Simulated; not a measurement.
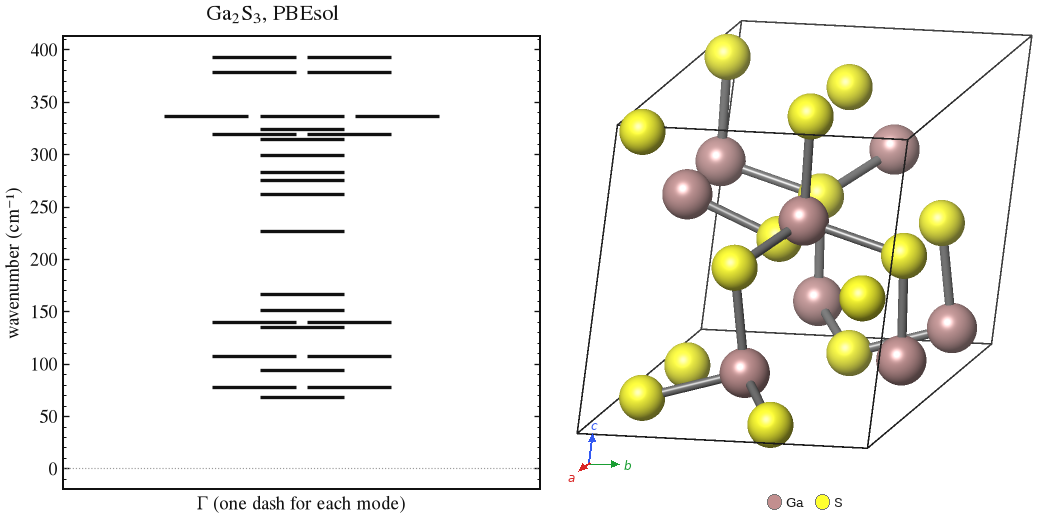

Zone-centre optical phonon frequencies (the three acoustic modes are left out) for Ga₂S₃, space group Cc (No. 9). The conventional cell is drawn beside the plot.

No frequency is imaginary, so the structure is stable to these displacements (zone-boundary modes weren't tested here). The highest mode lies at 393.0 cm⁻¹ (without the field of polar modes).

How it was computed, with an electronic-structure code: harmonic phonon frequencies at the zone centre with atoms at rest in the given cell, without the long-range term of polar modes, the three translations left out, imaginary frequencies are negative; plane waves with PAW datasets, Γ-centred k mesh. Level: PBEsol, no spin polarisation.

```tsv
setting	value
wave cutoff	420 eV
k mesh	6×6×6
occupations	fixed
pressure	0 GPa
phonon method	linear response
```

The given structure:
```
Ga S
1.0
     5.56085   -3.19616    0.01335
     5.56085    3.19616    0.01335
    -3.62429    0.00000    5.99369
Ga S
4 6
Direct
  0.63800 0.44447 0.12508
  0.44447 0.63800 0.62508
  0.26726 0.13348 0.11610
  0.13348 0.26726 0.61610
  0.90785 0.08062 0.97995
  0.08062 0.90785 0.47995
  0.43462 0.24201 0.50184
  0.24201 0.43462 0.00184
  0.59161 0.75865 0.00985
  0.75865 0.59161 0.50985
```

The PBEsol phonon run behind this took 21 min of wall time on 2 threads of Intel Xeon Platinum 8488C (Sapphire Rapids), with a peak memory of 5.3 GiB. Launch command: `dft run input.yaml --threads 2 --pin off --max-ram 7168MiB --backend cpu --events-out ev --progress --plain --runs-dir out`. The host was shared, and the program was a development build.
